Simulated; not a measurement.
**VCl$_{2}$O: densities and their changes**

Space group Immm; the calculation finds a residual pressure of about −2 GPa at this fixed cell; spin-polarised. It comes out metallic at this level (no Hubbard term), which in such compounds can be an artefact. Net moment 1.0 μB in the 4-atom cell of the calculation; other magnetic orders weren't tried. The cell comes from a database of computed structures, not from a measurement.

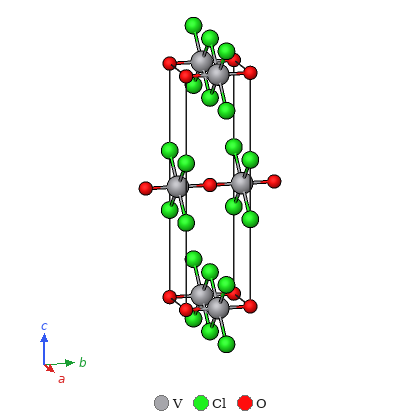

The conventional cell.

The calculation's input:

```
crystal:
  lattice:
    - [3.517888, 0.0, 0.0]
    - [0.0, -3.64216, 0.0]
    - [-1.758944, 1.82108, -6.544549]
  atoms:
    - { symbol: V, position: [0.0, 0.5, 0.0], spin: 2.0 }
    - { symbol: Cl, position: [0.372818, 0.372818, 0.745636] }
    - { symbol: Cl, position: [0.627182, 0.627182, 0.254364] }
    - { symbol: O, position: [0.0, 0.0, 0.0] }
magnetization:
  spin_polarized: true
basis:
  ecutwfc: 420
  fft_grid_basis: typed
kpoints:
  mp_grid: { grid: [8, 8, 8] }
hamiltonian:
  xc: pbe
  pseudopotentials: { kind: paw }
scf:
  occupations: { method: gaussian, width: 0.05 }
output:
  forces: true
  stress: true
  eigenvalues: true
  bader: true
  write_density: true
  volumetric_format: npy
  populations: true
  elf: true
```

Launched as:

```sh
dft run input.yaml --threads 2 --pin off --max-ram 4096MiB --backend cpu --events-out ev --progress --plain --runs-dir out
```

The picture shows the conventional cell (a = 3.52 Å, b = 3.64 Å, c = 13.09 Å, α = 90.00°, β = 90.00°, γ = 90.00°).

Computed with DFT PBE, scalar-relativistic, plane waves, PAW.

Core electrons are frozen (PAW), so the maps are meaningful between the atoms, not at the nuclei.

### 1. Bonding charge

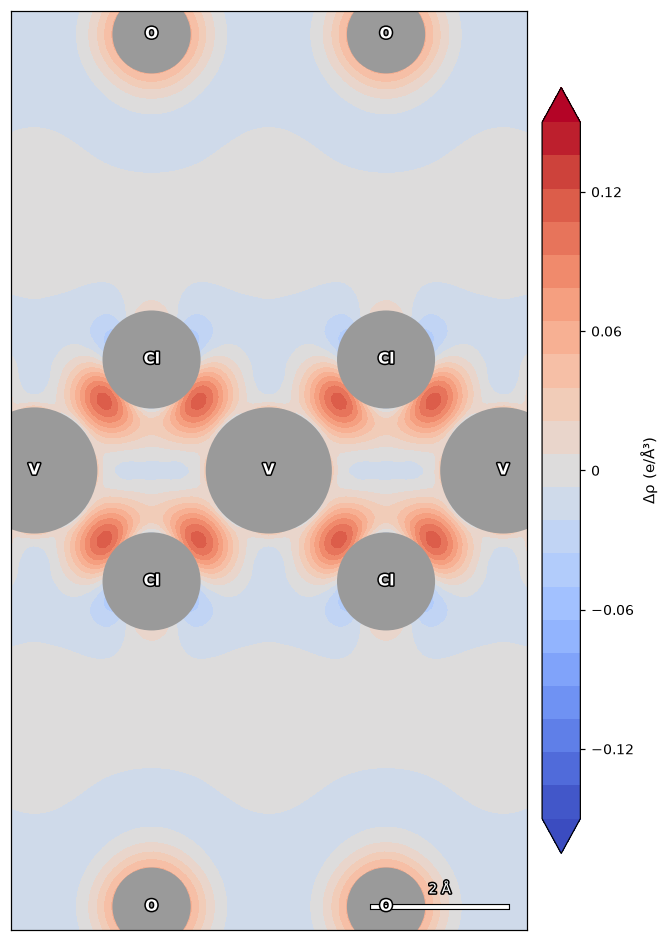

Bonding charge density, ρ(crystal) − Σ ρ(neutral atoms): a map on the (010) plane of the conventional cell, with grey discs over the atomic cores. Cores are masked to 0.9 Å (V), 0.7 Å (Cl) and 0.6 Å (O).

> Where does charge go when the atoms form this crystal?

O–V (1.82 Å): Δρ is +0.14 e/Å³ at the midpoint (inside or at the edge of a masked core, so read it with care) (this contact isn't in the plane drawn).
- Cl–V (2.42 Å): Δρ is +0.08 e/Å³ at the midpoint.
- V–V (3.52 Å): Δρ is −0.011 e/Å³ at the midpoint.
- Over the whole cell, outside the masked cores, the largest gain lies at the edge of the masked core of O, and the largest loss lies at the edge of the masked core of V.
- In all about 0.20 e an atom is rearranged against the free atoms.
- Bader charges: V +1.93, Cl −0.49 and O −0.94 e.

### 2. Moving an atom

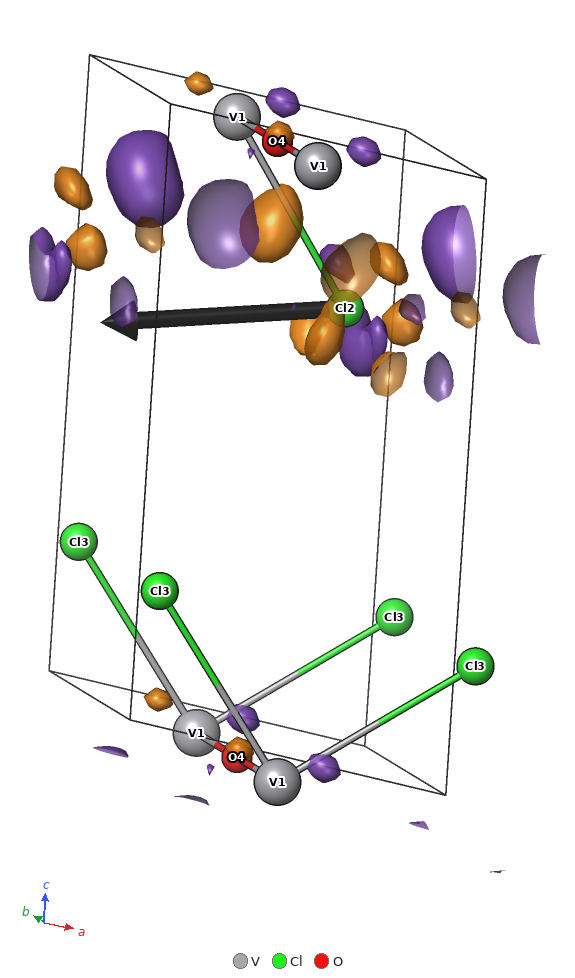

Cl2 was moved by 0.10 Å roughly along [−1 0 0] in the axes of the cell drawn (arrow, not to scale). Change of the density less the rigid motion of the neutral atom's own density: orange surfaces at +0.015 and purple ones at −0.015 e/Å³, in the cell of the calculation (origin moved) seen slightly off an axis.

> Describe the electronic response.

About 0.06 e is rearranged in the cell. Outside the cores the largest gain lies at the edge of the masked core of Cl, and the largest loss, 0.03 e/Å³, lies 1.2 Å from a vanadium nucleus and 1.3 Å from a chlorine one.

> How much does the computed force on the atom change?

The force on it changes by 0.36 eV/Å along the move, against it: a stiffness of about 3.5 eV/Å² for this sublattice shift.

### 3. Doping

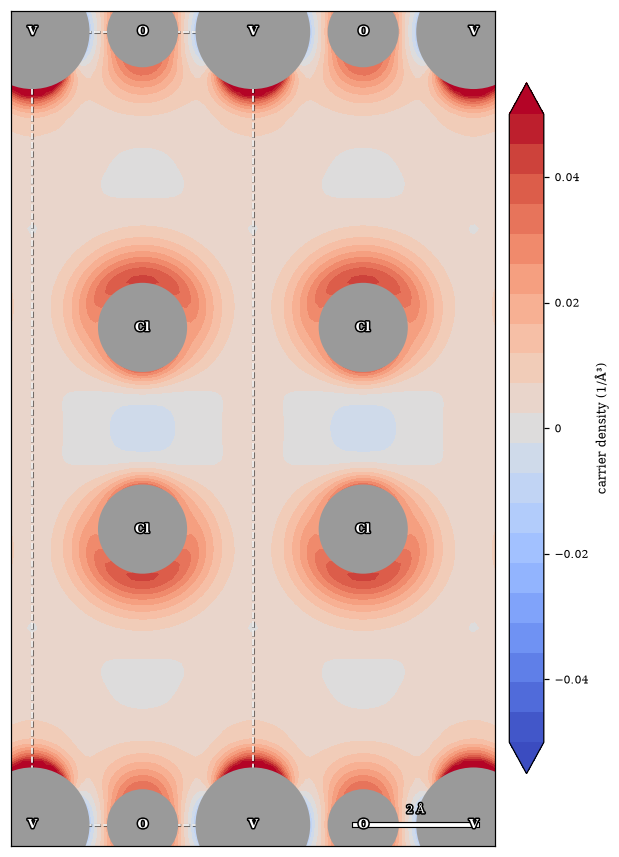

Where the extra electron sits when 0.1 electron is added to the 4-atom cell of the calculation (uniform compensating background, atoms fixed); the change of density for each carrier, counted positive where the carrier is: a map on the (100) plane of the conventional cell, with grey discs over the atomic cores. Cores are masked to 0.9 Å (V), 0.7 Å (Cl) and 0.6 Å (O).

> Describe the change of density.

Summed over atomic cells sized by the Bader volumes, the added electron divides as Cl about 65 %, V about 20 % and O about 15 %; the most favoured element is V, which fills 10 % of the volume.
- Over the whole cell, outside the cores, it is densest at the edge of the masked core of V.
- The counter-flow of charge adds up to under 0.1 e for each carrier.
- These are shares of the net change, screening included; the states that take the carrier can be more concentrated.
- The cell's moment goes from 1.00 to 1.10 μB.

### 4. Putting it together

Charge passes from V (Pauling electronegativity 1.63, the largest loss an atom) to O (3.44, the largest gain), the direction that the scale predicts; the Bader charges fall short of whole formal charges, as they usually do.

Run times: 54 s (base cell), 2.9 min (moved atom) and 51 s (electron), on 2 threads of Arm Neoverse N1, with other jobs on the host.
